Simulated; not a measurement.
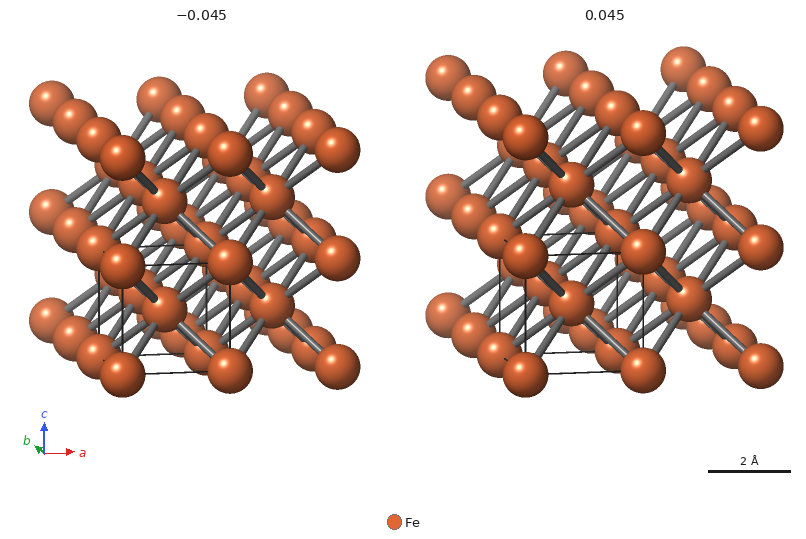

Crystalline Fe (set up in Im-3m), under equal strain along all axes (cell held, atoms fixed by symmetry), with energies (extrapolated to zero smearing) counted from the relaxed crystal, which is the row at zero. The picture shows the first and the last member. Style: ball-and-stick. Shown: the cell of the calculation, repeated 2 × 3 × 2 with one cell outlined, slightly off an axis.

Computed with an electronic-structure code: DFT PBE, scalar-relativistic, plane waves, PAW. Set-up: plane-wave cutoff 420 eV; k-point mesh 14 × 14 × 14; occupations gaussian; smearing width 0.1 eV; collinear spin.

| strain | energy (meV/atom) | a (Å) |
| --- | --- | --- |
| −0.045 | 151.08 | 2.704 |
| −0.03 | 62.57 | 2.747 |
| −0.015 | 14.34 | 2.789 |
| 0.0 | 0.00 | 2.832 |
| 0.015 | 13.38 | 2.874 |
| 0.03 | ? | ? |
| 0.045 | 99.70 | 2.959 |

**Estimate the missing row from the others, and compare with the calculation.**

A parabola through three neighbouring rows (0.0, 0.015, 0.045) gives, with Lagrange weights, (−0.3333)(0.00) + (1.0000)(13.38) + (0.3333)(99.70) = 46.61 meV/atom. The calculation gives 50.24 meV/atom (a = 2.917 Å). The estimate is 3.63 meV/atom too low. From the first member to the last: Fe–Fe 2.342 → 2.563 Å.

The whole series:

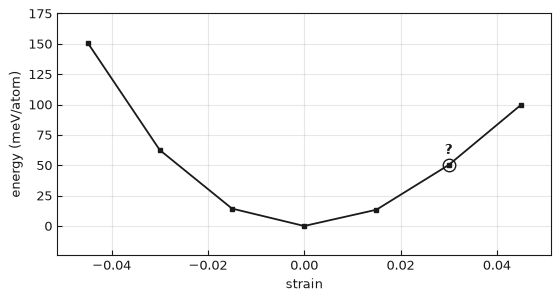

The cells carry a magnetic moment (4.0 to 5.2 μB per cell, summed over the sites, first to last member); only the order that this cell allows was tried.

Cost: 7 of the runs behind this (PBE single point; inputs of 2 atoms) took 7.6 to 14 s of wall time each (median 12 s), on one thread (processor not recorded). The program was a development build.
